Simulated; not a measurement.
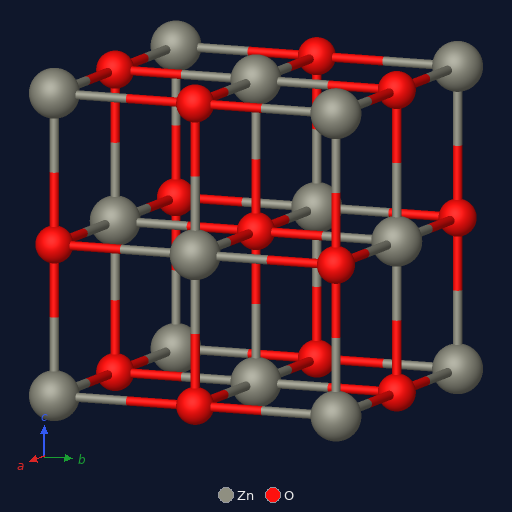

System: ZnO, space group Fm-3m (No. 225). The picture shows the conventional cell.

Starting cell:
```
Zn O
1.0
     0.00000    2.14000    2.14000
     2.14000    0.00000    2.14000
     2.14000    2.14000    0.00000
Zn O
1 1
Direct
  0.00000 0.00000 0.00000
  0.50000 0.50000 0.50000
```

Input of one of the runs behind the figure:
```
crystal:
  lattice:
    - [0.0, 2.14, 2.14]
    - [2.14, 0.0, 2.14]
    - [2.14, 2.14, 0.0]
  atoms:
    - { symbol: Zn, position: [0.0, 0.0, 0.0] }
    - { symbol: O, position: [0.5, 0.5, 0.5] }
kpoints:
  mp_grid: { grid: [10, 10, 10] }
  band_path:
    path:
      - [0.0, 0.0, 0.0]
      - [0.5, 0.0, 0.5]
      - [0.625, 0.25, 0.625]
      - [0.375, 0.375, 0.75]
      - [0.0, 0.0, 0.0]
      - [0.5, 0.5, 0.5]
      - [0.5, 0.25, 0.75]
      - [0.5, 0.0, 0.5]
    npoints: 8
scf:
  occupations: { method: fermi_dirac, width: 0.03 }
hamiltonian:
  xc: pbe
  pseudopotentials: { kind: all_electron, lapw: { basis_error: 0.001 } }
output:
  forces: true
  stress: true
  eigenvalues: true
  populations: true
  dos: { projected: true, de: 0.2, e_range: [-14, 8] }
```

Calculation: periodic Kohn-Sham DFT of a crystal at fixed atoms, scaled to the stated factor times the given cell; pressure positive in compression, energy less spherical unpolarised free atoms. Level: PBE.

method all-electron LAPW; relativity scalar; k mesh 10×10×10; occupations Fermi–Dirac; smearing width 0.03 eV; basis error target 1 (meV/atom); nucleus Gaussian.

V(given) is 9.80 Å³/atom.

Predict the energy less free atoms and pressure against V/V(given). The V/V(given) takes the values 0.950, 0.975, 1.000, 1.025, 1.050.

A third-order Birch–Murnaghan fit gives V0 = 10.14 Å³/atom, B0 = 165 GPa and B′ = 4.6. The energy less free atoms is −4.2899 eV/atom at V/V(given) 0.950 and −4.3299 eV/atom at 1.050; the lowest computed point is at V/V(given) 1.025 (−4.3305 eV/atom). The pressure falls from 17.1 GPa at V/V(given) 0.950 to −2.3 GPa at 1.050, and changes sign near 1.035.

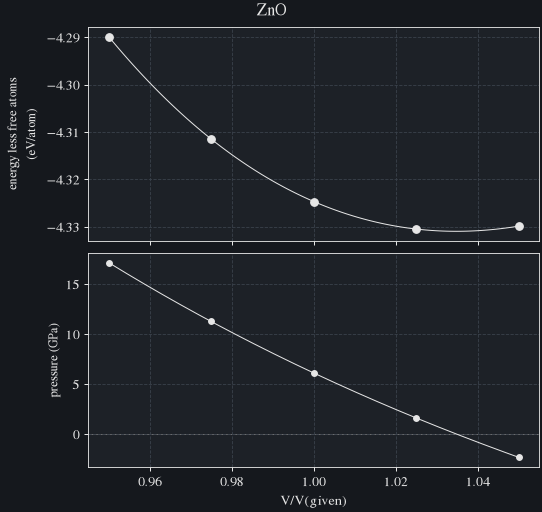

Time and hardware: 5 timed runs behind this (inputs of 2 atoms) took 2.4 to 3.5 s of wall time each (median 2.6 s), on one thread (processor not recorded). The program was a development build.
